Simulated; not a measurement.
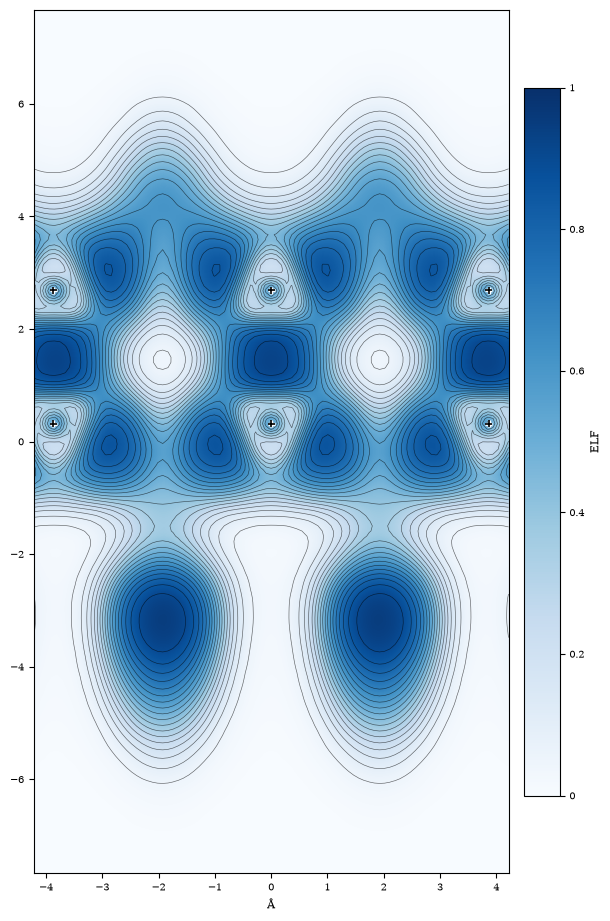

The ELF on a plane through atoms (crosses mark nuclei in the plane).

Level of theory: DFT PBE, scalar-relativistic, plane waves, PAW.

Candidates:
A. GaSb, a = 6.21 Å, b = 6.21 Å, c = 6.21 Å, α = 90.00°, β = 90.00°, γ = 90.00°. Space group F-43m.
B. Si (slab), a = 3.87 Å, b = 3.87 Å, c = 28.35 Å, α = 90.00°, β = 90.00°, γ = 120.00°. Not relaxed (largest force component 0.7 eV/Å).
C. GaP, a = 3.87 Å, b = 3.87 Å, c = 9.56 Å, α = 90.00°, β = 89.99°, γ = 120.00°. Space group R3m; changed on purpose from its base cell (band edges of the strained film's bulk).

**Which system is this?**

Candidate B: Si on the (010) plane of the calculation cell, a cut from vacuum to vacuum, which holds Si. Si–Si (2.37 Å): the ELF peaks at about 0.95 between the atoms.

Time and hardware: 3 timed runs behind this (inputs of 2 to 6 atoms) needed 2 to 9.5 s of wall time each, on 2 to 4 threads of AMD EPYC 9R45 (Zen 5) or Intel Xeon 6975P-C (Granite Rapids). The hosts were shared, and the program was a development build.
